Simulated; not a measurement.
# Ga16O23 (cell with a defect): what the fields show

```yaml
crystal:
  lattice:
    - [4.75827, -1.52366, 5.64781]
    - [6.13871, 4.57097, 0.00363]
    - [-1.38044, 6.09462, 5.64418]
  atoms:
    - { symbol: Ga, position: [0.83565, 0.81935, 0.84406] }
    - { symbol: Ga, position: [0.09871, 0.58761, 0.58611] }
    - { symbol: Ga, position: [0.60190, 0.08542, 0.08421] }
    - { symbol: Ga, position: [0.34891, 0.33311, 0.33741] }
    - { symbol: Ga, position: [0.90317, 0.41852, 0.41232] }
    - { symbol: Ga, position: [0.15221, 0.16677, 0.16266] }
    - { symbol: Ga, position: [0.64793, 0.66506, 0.66177] }
    - { symbol: Ga, position: [0.39914, 0.91790, 0.91295] }
    - { symbol: Ga, position: [0.03575, 0.78628, 0.16954] }
    - { symbol: Ga, position: [0.28574, 0.53557, 0.92043] }
    - { symbol: Ga, position: [0.78723, 0.03540, 0.42091] }
    - { symbol: Ga, position: [0.53603, 0.28325, 0.66994] }
    - { symbol: Ga, position: [0.71614, 0.45256, 0.08010] }
    - { symbol: Ga, position: [0.98081, 0.19104, 0.81062] }
    - { symbol: Ga, position: [0.45727, 0.71981, 0.33459] }
    - { symbol: Ga, position: [0.18870, 0.98040, 0.60273] }
    - { symbol: O, position: [0.24171, 0.76963, 0.50133] }
    - { symbol: O, position: [0.76139, 0.24911, 0.98293] }
    - { symbol: O, position: [0.49921, 0.50859, 0.24544] }
    - { symbol: O, position: [0.76044, 0.23512, 0.51444] }
    - { symbol: O, position: [0.00124, 0.99230, 0.25590] }
    - { symbol: O, position: [0.49940, 0.49026, 0.75611] }
    - { symbol: O, position: [0.24790, 0.74571, 0.00331] }
    - { symbol: O, position: [0.08870, 0.56849, 0.34753] }
    - { symbol: O, position: [0.34117, 0.31559, 0.09676] }
    - { symbol: O, position: [0.83606, 0.81839, 0.60270] }
    - { symbol: O, position: [0.59456, 0.06037, 0.84619] }
    - { symbol: O, position: [0.65698, 0.67755, 0.90505] }
    - { symbol: O, position: [0.91172, 0.43920, 0.65013] }
    - { symbol: O, position: [0.41401, 0.93586, 0.15098] }
    - { symbol: O, position: [0.16239, 0.18733, 0.40009] }
    - { symbol: O, position: [0.42682, 0.89991, 0.68246] }
    - { symbol: O, position: [0.67650, 0.65239, 0.42991] }
    - { symbol: O, position: [0.17905, 0.15249, 0.93012] }
    - { symbol: O, position: [0.92668, 0.40057, 0.18101] }
    - { symbol: O, position: [0.32302, 0.35232, 0.56807] }
    - { symbol: O, position: [0.57752, 0.10330, 0.31489] }
    - { symbol: O, position: [0.07164, 0.60912, 0.81753] }
    - { symbol: O, position: [0.82678, 0.85069, 0.06257] }
```

Method: DFT PBEsol, scalar-relativistic, plane waves, PAW.

The density is the valence pseudo-density of a PAW calculation; it isn't the true density close to the nuclei.

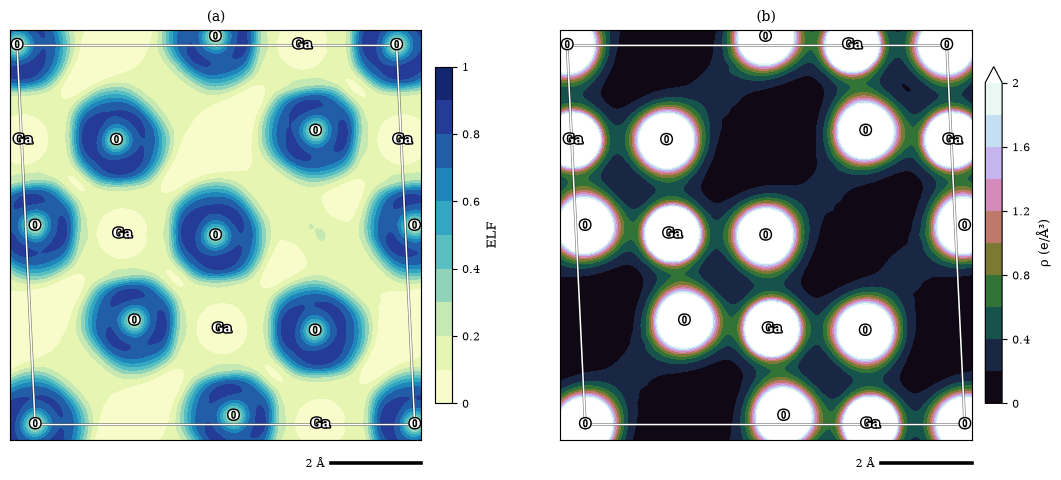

Figure 1. (a) ELF; (b) valence electron density on the (110) plane of the calculation cell.

**What does the map show?**

Atoms in the plane: Ga and O. Atoms just off the plane (Ga, 0.9 Å away) can leave unmarked features too. Ga–O (1.95 Å): ρ is about 0.69 e/Å³ halfway; the ELF peaks at about 0.85 in the valence shell of O, 0.6 Å from its nucleus, and is about 0.35 at the midpoint. Ga–O (2.07 Å): ρ at the midpoint is about 0.49 e/Å³; the ELF peaks at about 0.85 in the valence shell of O, 0.6 Å from its nucleus, and is about 0.30 at the midpoint: no shared electron pair shows on this line. Between the atoms the lowest density in this plane is 0.02 e/Å³.

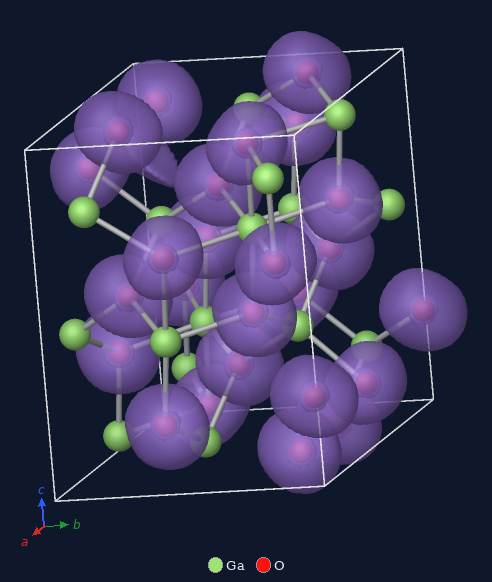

Figure 2. Isosurface of the electron localisation function at 0.65 (purple), seen slightly off an axis. Only the valence region is drawn (cores and ρ < 0.01 e/Å³ removed). Sticks mark near contacts.

**Where are the electrons localised?**

At this value the surface marks out 23 regions wrapped around O (the valence shell of each) and one pocket between the atoms, centred on no nucleus (multi-centre or interstitial), counted in one cell of 39 atoms. Regions shared between cells count once.


Ga–O (1.83 Å): the ELF peaks at about 0.80 in the valence shell of O, 0.6 Å from its nucleus, and is about 0.40 at the midpoint. Ga–Ga (2.55 Å): the ELF peaks at about 0.70 between the atoms.

**Does the calculation make it a metal, or give it a gap?**

It is gapped, with a Kohn–Sham gap of 2.7 eV at the computed k-points (the band edges may lie off the mesh, which would make the gap smaller).

The PBEsol relaxation behind this (39 atoms in its input) took 3.5 min (wall time) on 4 threads of Intel Xeon at 2.5 GHz (Skylake/Cascade Lake), with a peak memory of 1.9 GiB. Launch command: `dft run input.yaml --threads 4 --pin off --max-ram 10240MiB --backend cpu --events-out ev --progress --plain --runs-dir out`. The host was shared with other jobs. The program was a development build.
